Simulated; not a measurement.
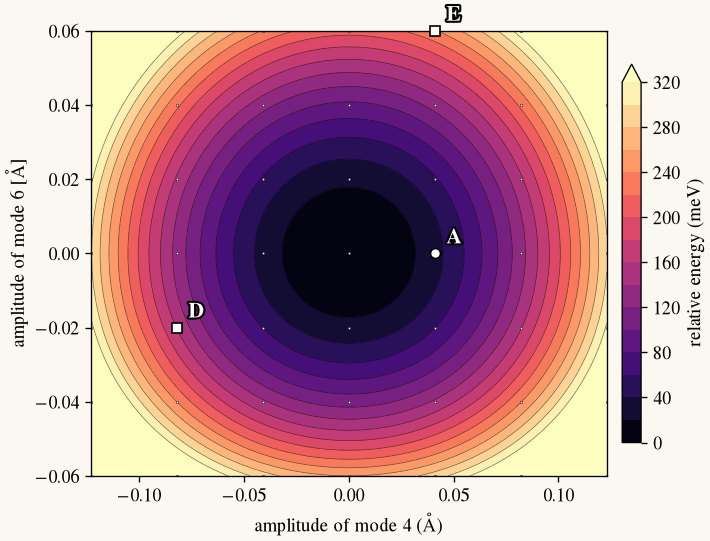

BN (R3m, No. 160; 2 atoms in the cell). 
- The energy is mapped over two normal modes frozen in (zone-centre modes of the 2-atom cell of this scan).
- First axis: amplitude of mode 4 (748 cm⁻¹), largest displacement. Second axis: amplitude of mode 6 (1356 cm⁻¹), largest displacement.
- Nothing is relaxed (the cell and all other modes fixed).
- Grid: 7 × 7 points.
- Points are written as (first, second).
- Energies: meV per cell, counted from the lowest grid point.
- Computed with DFT PBE+D3(BJ), scalar-relativistic, plane waves, PAW. Settings: cutoff 520 eV, k-mesh 12×12×12, gaussian smearing 0.05 eV, no spin polarisation.

Drawn: filled contours, dots at the grid points, one colour for all values above the top of the scale, lettered points. Between grid points the surface is interpolated.

### Rank the lettered points by energy, lowest first.

A (33 meV), D (159 meV), E (239 meV).

PAW datasets: the set soft_1.

Cost: the run behind this (2 atoms in its input) took 6.3 min (wall time) on one thread of Intel Xeon Platinum 8488C (Sapphire Rapids). The host was shared with other jobs. The program was a development build.
